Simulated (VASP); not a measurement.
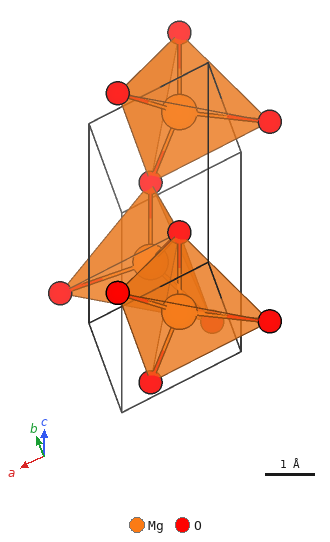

*The structure as given in the input (polyhedral view of the cell of the calculation, seen at an oblique angle; polyhedra are completed across the faces of the cell).*

## Electronic-structure run, with input and output: MgO (part 1 of 2)

- system: MgO (4 atoms in the cell)
- method: Kohn-Sham DFT of a periodic cell, LDA, VASP PAW LDA potentials, recommended, no spin polarisation (VASP 6.6.1)

The structure derives from a Materials Project entry.

## OSZICAR
```
N       E                     dE             d eps       ncg     rms          rms(c)
DAV:   1     0.591211485056E+02    0.59121E+02   -0.74176E+03  1536   0.877E+02
DAV:   2    -0.263687540519E+02   -0.85490E+02   -0.78904E+02  2096   0.197E+02
DAV:   3    -0.304982018265E+02   -0.41294E+01   -0.41205E+01  1800   0.444E+01
DAV:   4    -0.305150992299E+02   -0.16897E-01   -0.16897E-01  1840   0.338E+00
DAV:   5    -0.305151789291E+02   -0.79699E-04   -0.79699E-04  1784   0.215E-01    0.114E+01
DAV:   6    -0.264219497005E+02    0.40932E+01   -0.11921E+01  1536   0.257E+01    0.394E+00
DAV:   7    -0.262969195987E+02    0.12503E+00   -0.22573E-01  1552   0.366E+00    0.212E+00
DAV:   8    -0.262320775629E+02    0.64842E-01   -0.12111E-01  1680   0.339E+00    0.506E-01
DAV:   9    -0.262295877336E+02    0.24898E-02   -0.32102E-03  1872   0.483E-01    0.193E-01
DAV:  10    -0.262294916914E+02    0.96042E-04   -0.56605E-04  1648   0.198E-01    0.130E-02
DAV:  11    -0.262294896378E+02    0.20536E-05   -0.15523E-05  1872   0.282E-02    0.107E-02
DAV:  12    -0.262294890838E+02    0.55402E-06   -0.16408E-06  1624   0.110E-02    0.272E-03
DAV:  13    -0.262294889902E+02    0.93590E-07   -0.11407E-07   864   0.305E-03
   1 F= -.26229489E+02 E0= -.26229489E+02  d E =-.201201E-18
       N       E                     dE             ncg
DAV:   1     0.402926255540E+03   -0.23052E+05     1536
DAV:   2    -0.303425289199E+04   -0.34372E+04     2120
DAV:   3    -0.319601654023E+04   -0.16176E+03     1736
DAV:   4    -0.319667923210E+04   -0.66269E+00     1920
DAV:   5    -0.319668240209E+04   -0.31700E-02     1720
DAV:   6    -0.319668242221E+04   -0.20115E-04     1952
DAV:   7    -0.319668242234E+04   -0.13865E-06     1408
DAV:   8    -0.319668242236E+04   -0.12265E-07     1328
       N       E                     dE             ncg
DAV:   1     0.950617060240E+03   -0.85090E+04     1536
DAV:   2    -0.284830209047E+04   -0.37989E+04     2088
DAV:   3    -0.302436824438E+04   -0.17607E+03     1888
DAV:   4    -0.302515778019E+04   -0.78954E+00     1768
DAV:   5    -0.302516162800E+04   -0.38478E-02     1864
DAV:   6    -0.302516165379E+04   -0.25788E-04     1848
DAV:   7    -0.302516165398E+04   -0.19554E-06     1488
DAV:   8    -0.302516165400E+04   -0.15488E-07     1200
       N       E                     dE             ncg
DAV:   1     0.513250322691E+03   -0.25812E+05     1536
DAV:   2    -0.303777467874E+04   -0.35510E+04     2144
DAV:   3    -0.320593006972E+04   -0.16816E+03     1760
DAV:   4    -0.320665744484E+04   -0.72738E+00     1776
DAV:   5    -0.320666093062E+04   -0.34858E-02     1712
DAV:   6    -0.320666095264E+04   -0.22014E-04     1808
DAV:   7    -0.320666095279E+04   -0.14988E-06     1352
DAV:   8    -0.320666095280E+04   -0.11609E-07     1152
       N       E                     dE             ncg
DAV:   1     0.320610767398E+04   -0.25492E+05     1344
DAV:   2     0.269969872304E+03   -0.29361E+04     1864
DAV:   3     0.131778426144E+03   -0.13819E+03     1496
DAV:   4     0.131198402386E+03   -0.58002E+00     1696
DAV:   5     0.131195605032E+03   -0.27974E-02     1496
DAV:   6     0.131195587423E+03   -0.17609E-04     1688
DAV:   7     0.131195587303E+03   -0.11988E-06     1224
DAV:   8     0.131195587293E+03   -0.10066E-07     1216
```

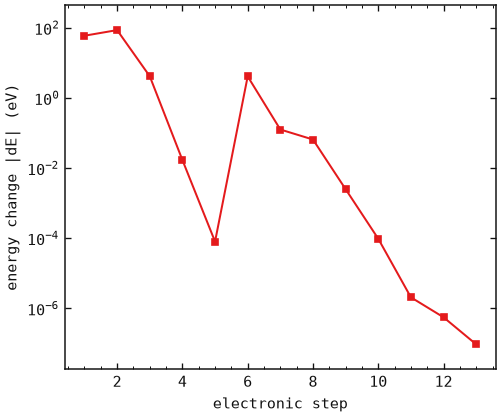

*Convergence of the self-consistent field: energy change |dE| against the electronic step.*

It takes 13 electronic steps. The density is held fixed in the first few steps, and dE rises again when its update begins.

## Parts of OUTCAR
```
PREC = Accurate
   ENCUT = 520
   EDIFF = 1E-7
   ISMEAR = 0
   LREAL = F
   LASPH = T
   NELM = 80
   ISIF = 2

 ion  position               nearest neighbor table
   1  0.333  0.667  0.004-   4 1.97   4 1.97   4 1.97   3 1.99   2 3.15   2 3.15   2 3.15   2 3.15
                             2 3.15   2 3.15
   2  0.667  0.333  0.504-   3 1.97   3 1.97   3 1.97   4 1.99   1 3.15   1 3.15   1 3.15   1 3.15
                             1 3.15   1 3.15
   3  0.333  0.667  0.401-   2 1.97   2 1.97   2 1.97   1 1.99
   4  0.667  0.333  0.901-   1 1.97   1 1.97   1 1.97   2 1.99

  LATTYP: Found a hexagonal cell.
 ALAT       =     3.2993492522
 C/A-ratio  =     1.5191650530

  Lattice vectors:

 A1 = (   3.2993492522,   0.0000000000,   0.0000000000)
 A2 = (  -1.6496746212,   2.8573202648,   0.0000000000)
 A3 = (   0.0000000000,   0.0000000000,   5.0122560816)

Analysis of symmetry for initial positions (statically):
=====================================================================
 Subroutine PRICEL returns:
 Original cell was already a primitive cell.

 Routine SETGRP: Setting up the symmetry group for a
 hexagonal supercell.

 Subroutine GETGRP returns: Found 12 space group operations
 (whereof  6 operations were pure point group operations)
 out of a pool of 24 trial point group operations.

The static configuration has the point symmetry C_3v.
 The point group associated with its full space group is C_6v.

Analysis of symmetry for dynamics (positions and initial velocities):
=====================================================================
 Subroutine PRICEL returns:
 Original cell was already a primitive cell.

 Routine SETGRP: Setting up the symmetry group for a
 hexagonal supercell.

 Subroutine GETGRP returns: Found 12 space group operations
 (whereof  6 operations were pure point group operations)
 out of a pool of 24 trial point group operations.

The dynamic configuration has the point symmetry C_3v.
 The point group associated with its full space group is C_6v.

 Subroutine INISYM returns: Found 12 space group operations
 (whereof  6 operations are pure point group operations),
 and found     1 'primitive' translations

----------------------------------------------------------------------------------------

                                     Primitive cell

  volume of cell :      47.2520

  direct lattice vectors                    reciprocal lattice vectors
     3.299349252  0.000000000  0.000000000     0.303090071  0.174989134  0.000000000
    -1.649674621  2.857320265  0.000000000     0.000000000  0.349978269  0.000000000
     0.000000000  0.000000000  5.012256082     0.000000000  0.000000000  0.199510955

  length of vectors
     3.299349252  3.299349247  5.012256082     0.349978268  0.349978269  0.199510955

  position of ions in fractional coordinates (direct lattice)
     0.333333330  0.666666670  0.003594998
     0.666666670  0.333333330  0.503594998
     0.333333330  0.666666670  0.401005002
     0.666666670  0.333333330  0.901005002

  ion indices of the primitive-cell ions
   primitive index   ion index
                 1           1
                 2           2
                 3           3
                 4           4

----------------------------------------------------------------------------------------

 KPOINTS: Automatic mesh

Automatic generation of k-mesh.
 Grid dimensions read from file:
 generate k-points for:    9    9    6

 Generating k-lattice:

  Cartesian coordinates                     Fractional coordinates (reciprocal lattice)
     0.033676675  0.019443237  0.000000000     0.111111111  0.000000000  0.000000000
     0.000000000  0.038886474  0.000000000     0.000000000  0.111111111  0.000000000
     0.000000000  0.000000000  0.033251826     0.000000000  0.000000000  0.166666667

  Length of vectors
     0.038886474  0.038886474  0.033251826

  Shift w.r.t. Gamma in fractional coordinates (k-lattice)
     0.000000000  0.000000000  0.000000000

 Subroutine IBZKPT returns following result:
 ===========================================

 Found     48 irreducible k-points:

 Following reciprocal coordinates:
            Coordinates               Weight
  0.000000  0.000000  0.000000      1.000000
  0.111111 -0.000000  0.000000      6.000000
  0.222222 -0.000000  0.000000      6.000000
  0.333333  0.000000  0.000000      6.000000
  0.444444 -0.000000  0.000000      6.000000
  0.111111  0.111111  0.000000      6.000000
  0.222222  0.111111  0.000000     12.000000
  0.333333  0.111111  0.000000     12.000000
  0.444444  0.111111  0.000000      6.000000
  0.222222  0.222222  0.000000      6.000000
  0.333333  0.222222  0.000000     12.000000
  0.333333  0.333333  0.000000      2.000000
  0.000000  0.000000  0.166667      2.000000
  0.111111 -0.000000  0.166667     12.000000
  0.222222 -0.000000  0.166667     12.000000
  0.333333  0.000000  0.166667     12.000000
  0.444444 -0.000000  0.166667     12.000000
  0.111111  0.111111  0.166667     12.000000
  0.222222  0.111111  0.166667     24.000000
  0.333333  0.111111  0.166667     24.000000
  0.444444  0.111111  0.166667     12.000000
  0.222222  0.222222  0.166667     12.000000
  0.333333  0.222222  0.166667     24.000000
  0.333333  0.333333  0.166667      4.000000
 [... further k-points ...]
   k-points           NKPTS =     48   k-points in BZ     NKDIM =     48   number of bands    NBANDS=     16
   number of dos      NEDOS =    301   number of ions     NIONS =      4
   total plane-waves  NPLWV =  31360
   dimension x,y,z NGX =    28 NGY =   28 NGZ =   40
   dimension x,y,z NGXF=    56 NGYF=   56 NGZF=   80
   ions per type =               2   2
   NGX,Y,Z   is equivalent  to a cutoff of  14.11, 14.11, 13.27 a.u.
   NGXF,Y,Z  is equivalent  to a cutoff of  28.22, 28.22, 26.53 a.u.
 SYSTEM =  unknown system
   PREC   = accura    normal or accurate (medium, high low for compatibility)
   ISTART =      0    job   : 0-new  1-cont  2-samecut
   ICHARG =      2    charge: 1-file 2-atom 10-const
   ISPIN  =      1    spin polarized calculation?
   LNONCOLLINEAR =      F non collinear calculations
   LSORBIT =      F    spin-orbit coupling
   LASPH  =      T    aspherical Exc in radial PAW
   ENCUT  =  520.0 eV  38.22 Ry    6.18 a.u.   6.13  6.13  9.32*2*pi/ulx,y,z
   NELM   =     80;   NELMIN=  2; NELMDL= -5     # of ELM steps
   EDIFF  = 0.1E-06   stopping-criterion for ELM
   LREAL  =      F    real-space projection
   EDIFFG = 0.1E-05   stopping-criterion for IOM
   NSW    =      0    number of steps for IOM
   IBRION =     -1    ionic relax: 0-MD 1-quasi-New 2-CG
   NFREE  =      0    steps in history (QN), initial steepest desc. (CG)
   ISIF   =      2    stress and relaxation
   ISYM   =      2    0-nonsym 1-usesym 2-fastsym
   POTIM  = 0.5000    time-step for ionic-motion
   TEBEG  =    0.0;   TEEND  =   0.0 temperature during run
   PSTRESS=    0.0 pullay stress
   NELECT =      16.0000    total number of electrons
   NUPDOWN=      -1.0000    fix difference up-down
   EMIN   =  10.00;   EMAX   =-10.00  energy-range for DOS
   EFERMI =   0.00;   METHOD = LEGACY
   ISMEAR =     0;   SIGMA  =   0.03  broadening in eV -4-tet -1-fermi 0-gaus
   EFERMI_NEDOS =   21; number of points for ismear=-14 and -15
   IALGO  =     38    algorithm
   IMIX   =      4    mixing-type and parameters
     AMIX     =   0.40;   BMIX     =  1.00
     AMIX_MAG =   1.60;   BMIX_MAG =  1.00
  volume/ion in A,a.u.               =      11.81        79.72
  Fermi-wavevector in a.u.,A,eV,Ry     =   1.141059  2.156288 17.714990  1.302015
  Thomas-Fermi vector in A             =   2.277760
   LORBIT       =      0    0 simple, 1 ext, 2 COOP (PROOUT), +10 PAW based schemes
   GGA     = CA    functional components
   LHFCALC =     F    Hartree Fock is set to
   AEXX    =    0.0000 exact exchange contribution
   IVDW    =     0    specifies the selected vdW correction
   LEPSILON=     F    determine dielectric tensor
   LRPA    =     F    only Hartree local field effects (RPA)
 non-spin polarized calculation
 Gauss-broadening in eV      SIGMA  =   0.03
  energy-cutoff  :      520.00
  volume of cell :       47.25
 maximum number of plane-waves:      1288
 NGX is ok and might be reduce to    28
   NGX = 13   NGY = 13   NGZ = 19

 number of electron      15.9999996 magnetization

 Free energy of the ion-electron system (eV)
  ---------------------------------------------------
  ext. energy  EPLUGINS =         0.00000000
  ---------------------------------------------------
  free energy    TOTEN  =       -26.22948899 eV

  energy without entropy =      -26.22948899  energy(sigma->0) =      -26.22948899

 E-fermi :   0.9566     XC(G=0): -10.2663     alpha+bet :-10.4043

 val. band max:        0.7848155512   @ k =   0.0000   0.0000   0.0000
 cond. band min:       4.1728814383   @ k =   0.0000   0.0000   0.0000
 fundamental gap:      3.3880658871
 Fermi energy:         0.9565897191

 k-point     1 :       0.0000    0.0000    0.0000
  band No.  band energies     occupation
      1     -15.1604      2.00000
      2     -14.3171      2.00000
      3      -2.5447      2.00000
      4       0.0434      2.00000
      5       0.0434      2.00000
      6       0.3761      2.00000
      7       0.3761      2.00000
      8       0.7848      2.00000
      9       4.1729      0.00000
     10       9.1150      0.00000
     11      10.9159      0.00000
     12      14.6913      0.00000
     13      14.6913      0.00000
     14      16.6712      0.00000
     15      17.0026      0.00000
     16      17.0026      0.00000

 k-point     2 :       0.1111   -0.0000    0.0000
  band No.  band energies     occupation
      1     -15.0956      2.00000
      2     -14.2946      2.00000
      3      -2.4226      2.00000
      4      -0.2709      2.00000
      5      -0.0400      2.00000
      6      -0.0027      2.00000
      7       0.3822      2.00000
      8       0.7425      2.00000
      9       4.7500      0.00000
     10       9.4582      0.00000
     11      10.8039      0.00000
     12      13.3515      0.00000
     13      14.9008      0.00000
     14      16.1136      0.00000
     15      16.6970      0.00000
     16      16.9847      0.00000

 k-point     3 :       0.2222   -0.0000    0.0000
  band No.  band energies     occupation
      1     -14.9204      2.00000
      2     -14.2438      2.00000
      3      -2.0784      2.00000
      4      -1.0894      2.00000
      5      -0.5779      2.00000
      6      -0.2156      2.00000
      7       0.3666      2.00000
      8       0.6021      2.00000
      9       5.9473      0.00000
     10       9.9204      0.00000
     11      10.6625      0.00000
     12      11.9338      0.00000
     13      14.3603      0.00000
     14      15.3093      0.00000
     15      15.5906      0.00000
     16      16.0057      0.00000
```

The LDA band structure behind this (4 atoms in its input) took 2.2 min (wall time) on one MPI rank of Intel Xeon Platinum 8375C (Ice Lake). The command was `mpirun -np 1 vasp_std > vasp.out`. The host was shared with other jobs, which can slow a run.
